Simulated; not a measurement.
Band-structure calculation of GeSb4Te7 (part 2 of 2)

Continued. System: GeSb4Te7 (P-3m1, 12 atoms in the cell). Method: DFT LDA, scalar-relativistic, plane waves, PAW, no spin polarisation; cutoff 420 eV, 12×12×2 k-mesh, Gaussian smearing of 0.02 eV. The structure derives from a Materials Project entry.

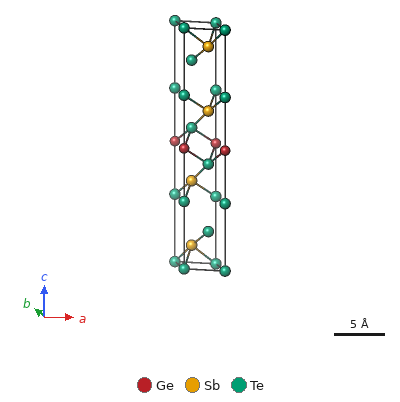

The structure as given in the input (ball-and-stick view of the cell of the calculation, seen slightly off an axis). An atom can appear more than once, as a periodic image.

Output, continued
```
  k-point 2: bands = ["-28.5901", "-28.5901", "-28.5900", "-28.5900", "-28.5786", "-28.5786", "-28.5786", "-28.5786", "-28.5734", "-28.5734", "-28.5727", "-28.5727", "-28.5726", "-28.5726", "-28.5622", "-28.5622", "-28.5622", "-28.5622", "-28.5574", "-28.5574", "-28.4139", "-28.4063", "-28.4063", "-28.3944", "-28.3942", "-28.3925", "-28.3925", "-28.3918", "-28.3918", "-28.3761", "-28.3761", "-28.3760", "-28.3759", "-28.3744", "-28.3743", "-21.2417", "-21.2417", "-21.2413", "-21.2413", "-21.2387", "-21.2383", "-21.2380", "-21.2380", "-21.2380", "-21.2377", "-21.2375", "-21.2375", "-21.2374", "-21.2373", "-21.2357", "-21.2354", "-21.2345", "-21.2344", "-21.2342", "-21.2341", "-16.7019", "-16.7017", "-16.6977", "-16.6956", "-16.6955", "-4.6953", "-4.6145", "-4.4425", "-4.1326", "-3.7280", "-3.0998", "-3.0307", "-0.4717", "-0.4675", "0.3099", "0.8812", "1.8477", "5.4079", "5.4840", "5.6115", "5.7798", "5.9217", "6.0535", "6.1059", "6.2065", "6.2201", "6.3408", "6.4207", "6.5370", "6.6533", "6.7359", "7.0020", "7.1334", "7.1709", "7.4675", "7.6542", "7.7070", "7.9224", "8.5206", "8.8083", "8.8313", "8.9335", "9.0112", "9.1029", "9.2650", "9.4116", "9.7182", "9.8248", "10.0023", "10.2751", "10.6650", "10.7243", "10.8411", "12.8513", "13.0604", "13.2447", "13.2843", "13.7127", "13.8225", "13.8261", "13.8831", "14.0377", "14.2618", "14.4635", "14.8200", "14.9367", "14.9484", "15.0582"]
  k-point 37: bands = ["-28.5893", "-28.5893", "-28.5892", "-28.5892", "-28.5788", "-28.5788", "-28.5788", "-28.5788", "-28.5729", "-28.5729", "-28.5719", "-28.5719", "-28.5716", "-28.5716", "-28.5624", "-28.5624", "-28.5623", "-28.5623", "-28.5566", "-28.5566", "-28.4131", "-28.4066", "-28.4066", "-28.3937", "-28.3937", "-28.3932", "-28.3923", "-28.3923", "-28.3918", "-28.3754", "-28.3752", "-28.3752", "-28.3751", "-28.3735", "-28.3735", "-21.2422", "-21.2422", "-21.2409", "-21.2409", "-21.2391", "-21.2391", "-21.2384", "-21.2374", "-21.2374", "-21.2374", "-21.2373", "-21.2373", "-21.2358", "-21.2358", "-21.2341", "-21.2341", "-21.2341", "-21.2338", "-21.2332", "-21.2332", "-16.7028", "-16.7028", "-16.6965", "-16.6949", "-16.6949", "-2.7427", "-2.7426", "-2.7252", "-2.7252", "-2.7081", "-2.6872", "-2.6872", "-1.4178", "-1.4178", "-1.4041", "-1.4041", "-0.1710", "3.2985", "3.4351", "3.4351", "3.7284", "3.7284", "3.8036", "4.0907", "4.0907", "4.3156", "4.6049", "4.9737", "4.9737", "5.6452", "5.6452", "5.7380", "6.2221", "6.8113", "6.8113", "7.4366", "7.4366", "7.4724", "9.0553", "9.2919", "9.2919", "10.0339", "10.2312", "10.2312", "10.6929", "10.6929", "10.7835", "11.6804", "11.9150", "11.9150", "12.6800", "12.8310", "12.8310", "13.6197", "13.6197", "13.8529", "13.9792", "13.9792", "14.0088", "14.2647", "14.2647", "14.4810", "14.7253", "14.7565", "14.7565", "15.8461", "15.8461", "16.2351"]
--- Löwdin populations: 12 sites ---
  site symbol       q [e]
     0     Ge     14.0656
     1     Sb     14.7192
     2     Sb     14.7171
     3     Sb     14.7192
     4     Sb     14.7171
     5     Te     16.0925
     6     Te     16.0925
     7     Te     16.0863
     8     Te     16.0405
     9     Te     16.0405
    10     Te     16.1908
    11     Te     16.0863
  spilling = 0.002324 (of n_electrons = 186.000000)
```

File populations.tsv
```
# site	symbol	l	j	q
# orbitals = lowdin
# n_electrons = 186.000000
# spilling = 0.002324
0	Ge	0_4S	-	1.899732
0	Ge	1_4P	-	2.166265
0	Ge	2_3D	-	9.999614
1	Sb	0_5S	-	1.940243
1	Sb	1_5P	-	2.779689
1	Sb	2_4D	-	9.999219
2	Sb	0_5S	-	1.938545
2	Sb	1_5P	-	2.779405
2	Sb	2_4D	-	9.999195
3	Sb	0_5S	-	1.940243
3	Sb	1_5P	-	2.779689
3	Sb	2_4D	-	9.999219
4	Sb	0_5S	-	1.938545
4	Sb	1_5P	-	2.779405
4	Sb	2_4D	-	9.999195
5	Te	0_5S	-	1.907477
5	Te	1_5P	-	4.186077
5	Te	2_4D	-	9.998934
6	Te	0_5S	-	1.907477
6	Te	1_5P	-	4.186077
6	Te	2_4D	-	9.998934
7	Te	0_5S	-	1.906688
7	Te	1_5P	-	4.180710
7	Te	2_4D	-	9.998920
8	Te	0_5S	-	1.835886
8	Te	1_5P	-	4.206223
8	Te	2_4D	-	9.998420
9	Te	0_5S	-	1.835886
9	Te	1_5P	-	4.206223
9	Te	2_4D	-	9.998420
10	Te	0_5S	-	1.876245
10	Te	1_5P	-	4.315741
10	Te	2_4D	-	9.998823
11	Te	0_5S	-	1.906688
11	Te	1_5P	-	4.180710
11	Te	2_4D	-	9.998920
```

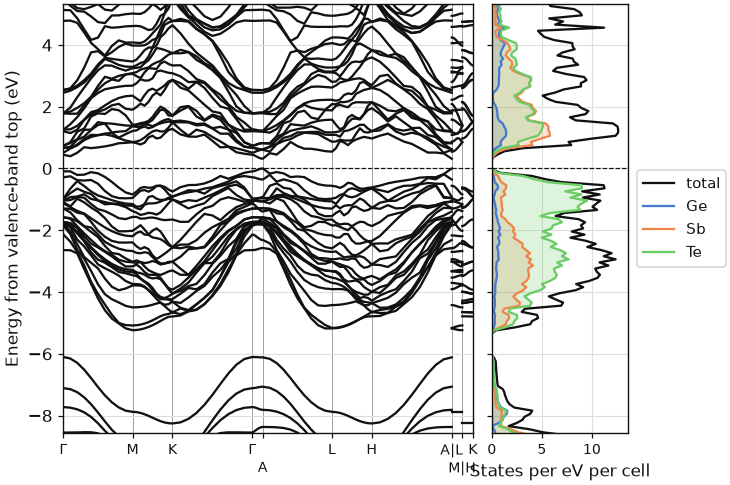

Band structure along Γ–M–K–Γ–A–L–H–A|L–M|H–K and density of states (projected on Löwdin-orthogonalised atomic shells), with energies from the valence-band top. There is a gap of 0.32 eV on this path, direct, at A.

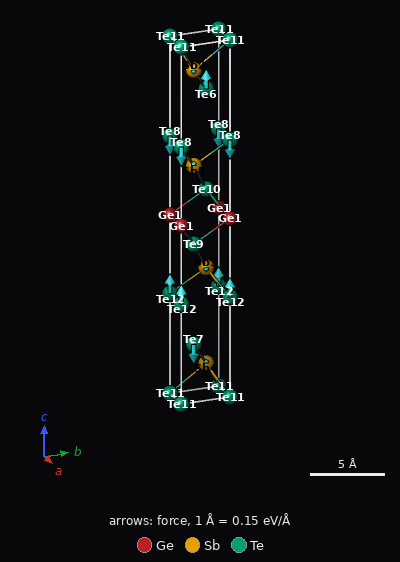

Forces on the atoms as teal arrows (ball-and-stick view of the cell of the calculation, seen slightly off an axis; atoms are numbered from 1 in the order of the input); the smallest are left out. The largest act on Te6, Te7, Te8, Te12 (0.21 eV/Å). The geometry is not a stationary point of this energy.

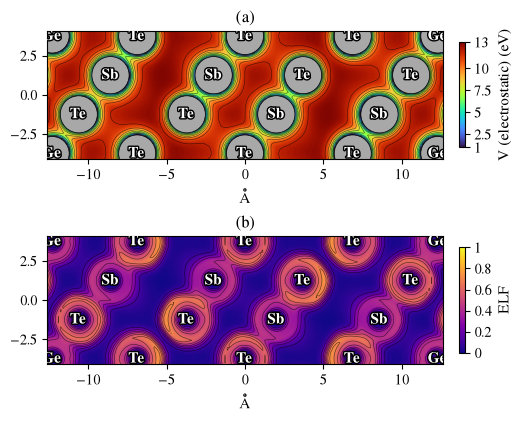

(a) electrostatic potential energy of an electron; (b) ELF on the (110) plane of the conventional cell. Grey discs, where drawn, cover atomic cores. The section cuts through Ge, Sb and Te sites. Ge–Te (3.02 Å): the ELF is about 0.55 at the midpoint. Sb–Te (3.02 Å): the ELF is about 0.60 at the midpoint. Sb–Te (3.20 Å): the ELF is about 0.45 at the midpoint. Outside the cores the potential energy rises away from the atoms and is highest about 2.9 Å from the nearest atoms; outside the discs it spans about 11 eV, and its zero is arbitrary. The fields are those of the smooth PAW valence density.

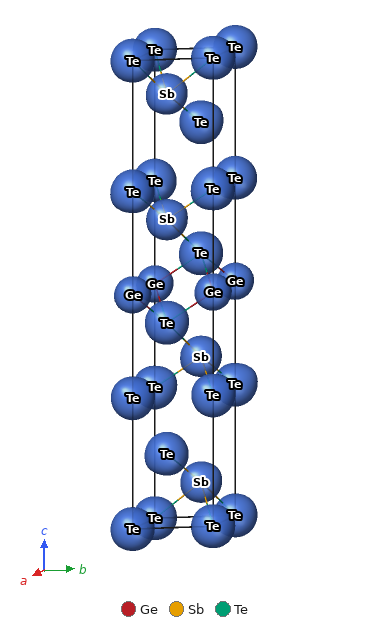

Isosurface of the valence electron density at 0.4 e/Å³ (blue), seen slightly off an axis. Sticks mark near contacts. The outline is the cell set on symmetry axes. At this value the density breaks into separate islands; it holds about 80 % of the electrons treated as valence (semicore included). It is pinched off along the Ge–Te (3.02 Å), Sb–Te (3.02 Å) and Sb–Te (3.20 Å) contacts. On the grid the lowest density along these lines, outside the cores, is 0.24 e/Å³ (Ge–Te, 3.02 Å), 0.3 e/Å³ (Sb–Te, 3.02 Å) and 0.22 e/Å³ (Sb–Te, 3.20 Å).

This output came from the following input.

Input file
```yaml
crystal:
  lattice:
    - [4.3204006996, 0.0, 0.0]
    - [-2.1602003498, 3.7415767604, 0.0]
    - [0.0, 0.0, 24.5697561422]
  atoms:
    - { symbol: Ge, position: [0.0, 0.0, 0.5] }
    - { symbol: Sb, position: [0.6666666667, 0.3333333333, 0.9187156008] }
    - { symbol: Sb, position: [0.3333333333, 0.6666666667, 0.3488175095] }
    - { symbol: Sb, position: [0.3333333333, 0.6666666667, 0.0812843992] }
    - { symbol: Sb, position: [0.6666666667, 0.3333333333, 0.6511824905] }
    - { symbol: Te, position: [0.3333333333, 0.6666666667, 0.8491992847] }
    - { symbol: Te, position: [0.6666666667, 0.3333333333, 0.1508007153] }
    - { symbol: Te, position: [0.0, 0.0, 0.7204257125] }
    - { symbol: Te, position: [0.6666666667, 0.3333333333, 0.4310324052] }
    - { symbol: Te, position: [0.3333333333, 0.6666666667, 0.5689675948] }
    - { symbol: Te, position: [0.0, 0.0, 0.0] }
    - { symbol: Te, position: [0.0, 0.0, 0.2795742875] }
basis:
  ecutwfc: 420
kpoints:
  mp_grid: { grid: [12, 12, 2] }
  band_path:
    path:
      - [[0.0, 0.0, 0.0], [0.5, 0.0, 0.0], [0.33333333, 0.33333333, 0.0], [0.0, 0.0, 0.0], [0.0, 0.0, 0.5], [0.5, 0.0, 0.5], [0.33333333, 0.33333333, 0.5], [0.0, 0.0, 0.5]]
      - [[0.5, 0.0, 0.5], [0.5, 0.0, 0.0]]
      - [[0.33333333, 0.33333333, 0.5], [0.33333333, 0.33333333, 0.0]]
    npoints: 10
hamiltonian:
  xc: lda
scf:
  occupations: { method: gaussian, width: 0.02 }
  n_extra_bands: 30
output:
  forces: true
  stress: true
  eigenvalues: true
  populations: true
  dos: { projected: true, de: 0.02, nscf_kmesh: { grid: [18, 18, 3] } }
  bader: false
  write_density: true
  write_potential: true
  elf: true
  volumetric_format: npy
```

Launched with:
```bash
dft run input.yaml --threads 4 --pin off --max-ram 10240MiB --backend cpu --events-out ev --progress --plain --runs-dir out
```

Results in brief

- outcome: converged
- space group (tolerance 0.01 Å): P-3m1 (164)
- electrons treated: 186
- free energy: −77350.3273 eV
- Fermi energy: 8.243 eV
- gap on the k-point mesh: 0.32 eV
- gap on the band path: 0.32 eV
- pressure: −3.37 GPa
- largest force (length of the vector): 0.213 eV/Å
- hardware: 4 threads of Intel Xeon @ 2.50GHz (Skylake/Cascade Lake), 189 GiB of memory available, shared host
- wall time: 4.1 min (CPU time 16 min)
- peak memory: 3.3 GiB

Notes

Spin-orbit coupling is left out, which matters for Sb and Te.
